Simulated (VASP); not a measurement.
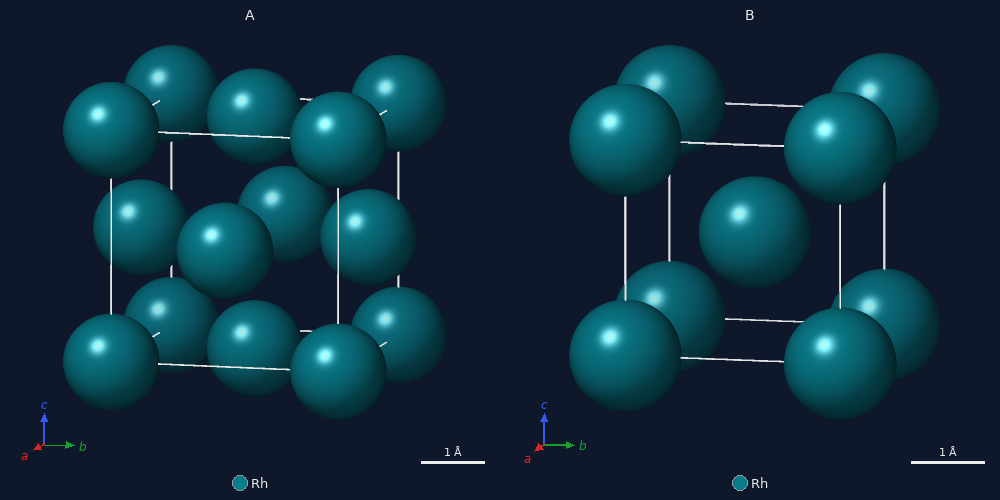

Two structures of Rh, each relaxed (cell and atoms) at zero pressure; conventional cells in solid outline, small ones repeated, each panel with its own scale. Alike in all runs: VASP 6.6.1; functional PBEsol; VASP's PAW PBE potentials, release 64 (Rh); cutoff 580 eV; occupations gaussian, width 0.1 eV; no spin polarisation; no spin-orbit coupling. The k meshes have like spacings.

Name the structure in each panel.

Answer. A: face-centred cubic (Cu type), Fm-3m; B: body-centred cubic (W type), Im-3m.

Which of these is lowest in energy, and how far above it do the others lie?

Answer. A, then B (+387 meV/atom), static energies at zero smearing.

Collect the results in a table.

Answer.
| panel | space group | E − E(lowest) (meV/atom) | volume (Å³/atom) |
| --- | --- | --- | --- |
| A | Fm-3m | 0 | 13.4 |
| B | Im-3m | 387 | 13.8 |

The starts are database entries or structure types tried for this composition, and the most stable form need not be among them.

Cost: of two timed runs behind this (PBEsol cell relaxation), the shorter took 38 s of wall time and the longer 41 s, on one MPI rank of AMD EPYC 9R45 (Zen 5) or Intel Xeon Platinum 8488C (Sapphire Rapids). Launch command: `mpirun -np 1 vasp_std > vasp.out`. The hosts were shared with other jobs, which can slow a run.
